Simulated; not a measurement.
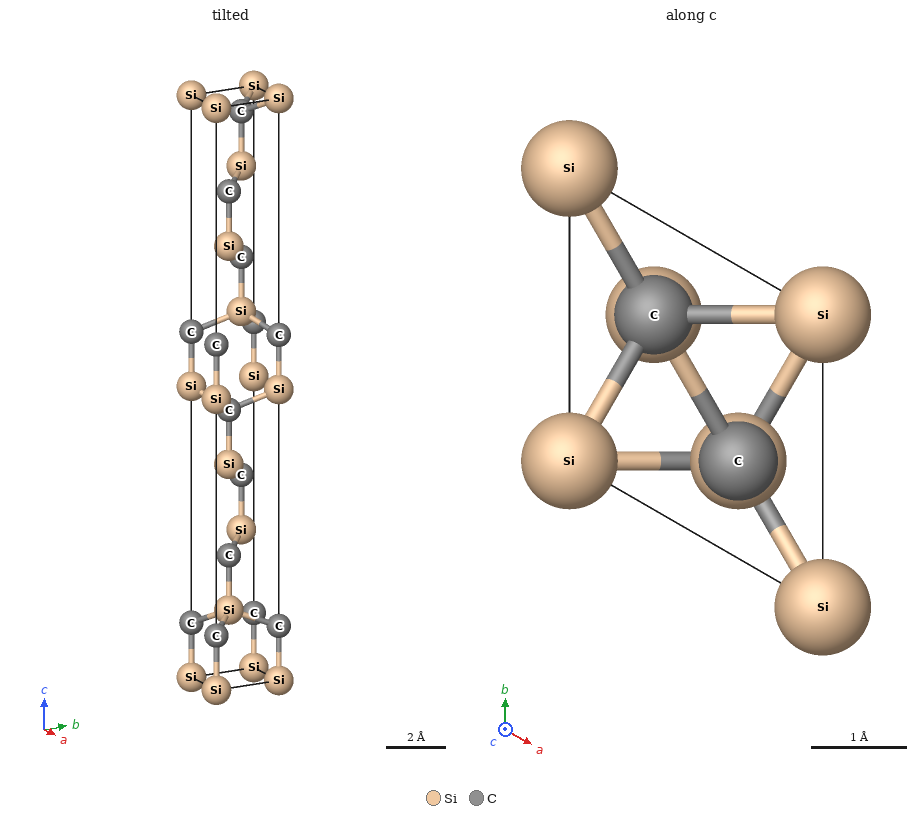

Shown here is a ball-and-stick view of the crystal, taken slightly off an axis and along the c axis. The wireframe shows the conventional unit cell.

SiC, space group P6_3mc (No. 186), a = 3.079 Å, b = 3.079 Å, c = 20.139 Å, α = 90.00°, β = 90.00°, γ = 120.00°. The initial geometry was a structure listed in the Materials Project. Earlier steps of the study may have refined or changed the cell and positions. A calculation with the program used it as input.

This one geometry was computed with an electronic-structure code (DFT, plane waves, PAW) at four levels of theory: PBE, r2SCAN, PBE0 and HSE06. It was relaxed beforehand with r2SCAN.

**Which level gives the highest pressure at this volume, and what does that say about its equilibrium volume?**

Highest: PBE (3.5 GPa), which points to the largest equilibrium volume. Lowest, with the smallest volume: PBE0 (-1.3 GPa) and HSE06 (-1.2 GPa). Levels within 0.5 GPa of each other can't be told apart.

**How does the band gap change with the level of theory?**

PBE: a gap of 1.77 eV, indirect; r2SCAN: a gap of 2.13 eV, indirect; HSE06: a gap of 2.65 eV, indirect; PBE0: a gap of 3.38 eV, indirect.

**Collect the results in a table.**

| level | cutoff (eV) | k-mesh of the run's cell | gap (eV) | pressure (GPa) |
| --- | --- | --- | --- | --- |
| PBE | 420 | 12×12×2 | 1.77 | 3.5 |
| r2SCAN | 500 | 12×12×2 | 2.13 | 0.0 |
| PBE0 | 420 | 6×6×2 | 3.38 | -1.3 |
| HSE06 | 420 | 6×6×2 | 2.65 | -1.2 |

Gaps are taken on the k-mesh, the band path or extra points of each run.

Wall-clock times with 16 atoms in the input: r2SCAN single point, 10 s; PBE band structure, 29 s; HSE06 single point, 2.3 min; PBE0 single point, 3.5 min. They ran on one NVIDIA H100 GPU, with 2 threads of AMD EPYC 7R13 (Zen 3). The times give a sense of scale, and aren't a controlled comparison. The hosts were shared, so the times are rough. The program was a development build.
